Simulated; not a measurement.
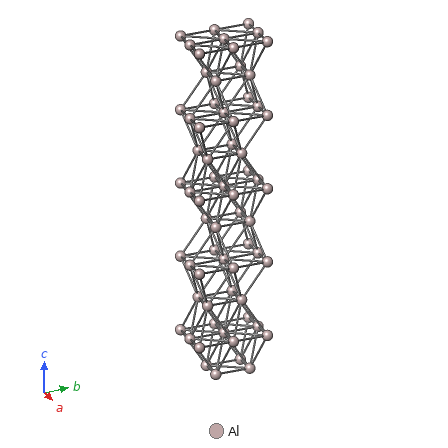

System: O on a slab of content Al. The picture shows the clean slab (repeated in the plane, vacuum cut away).

The given structure:
```xyz
10
Lattice="2.8363 0.0000 0.0000 -1.4181 2.4563 0.0000 0.0000 0.0000 37.9748" Properties=species:S:1:pos:R:3 pbc="T T T"
Al    0.0000    1.6375    8.4999
Al    0.0000    0.0000   10.8304
Al    1.4182    0.8188   13.1609
Al    0.0000    0.0000   15.4914
Al    0.0000    1.6375   17.8220
Al    0.0000    0.0000   20.1282
Al    1.4182    0.8188   22.4458
Al    0.0000    0.0000   24.7759
Al    0.0000    1.6375   27.0878
Al    0.0000    0.0000   29.4483
```

Method: adsorption at several starting sites on a slab cut from the named crystal, one adsorbate a surface cell, the lower planes held, the adsorption energy counts from the clean slab and the free, spin-polarised adsorbate, negative where bound, plane waves with PAW datasets, Γ-centred k mesh. Level: PBEsol, no spin polarisation.

| setting | value |
| --- | --- |
| crystal formula | Al |
| crystal space group number | 194 |
| Miller index h | 0 |
| Miller index k | 0 |
| Miller index l | 1 |
| top plane | Al |
| bottom plane | Al |
| planes | 10 |
| surface cell | (1, 1) |
| slab thickness as cut | 20.97 Å |
| vacuum | 17 Å |
| surface area | 6.967 Å² |
| wave cutoff | 420 eV |
| k mesh | 12×12×1 |
| occupations | Gaussian |
| smearing width | 0.1 eV |
| boundary | dipole corrected |
| adsorbate | O |

Sites are named by a rule of distances and placed in fractions of the cell vectors a and b; the slab's top layers relax too; key: 1 = top site at (0.00, 0.00); 2 = hollow site at (0.33, 0.67); 3 = bridge site at (0.50, 0.00).

Predict the adsorption energy of each starting site.

The adsorbate slid sideways from no. 3 (by 0.7 Å). Among these starts the lowest is no. 3, at −8.222 eV; the next, no. 2, is 0.199 eV higher. In rising order: no. 3 (−8.222), no. 2 (−8.023), no. 1 (−3.563), in eV. The height over highest slab atom, in Å, is 1.675 for no. 1, 0.742 for no. 2 and 0.728 for no. 3. The lateral move, in Å, is 0.00 for no. 1, 0.00 for no. 2 and 0.71 for no. 3.

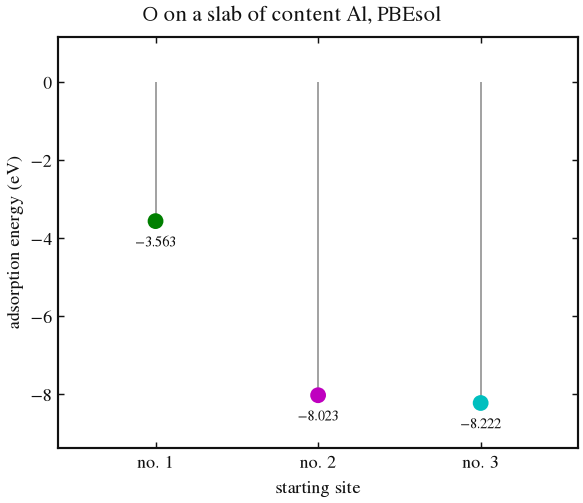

Note: no spin polarisation, a magnetic state may lie lower; xc potential rough in thin density.

Run times: 4 timed runs behind this (PBEsol relaxation; inputs of 10 to 11 atoms) took 96 s to 10 min of wall time each, on one thread of Arm Neoverse N1. Launch command: `dft run input.yaml --threads 1 --pin off --max-ram 2560MiB --backend cpu --events-out ev --progress --plain --runs-dir out`. The hosts were shared, and the program was a development build.
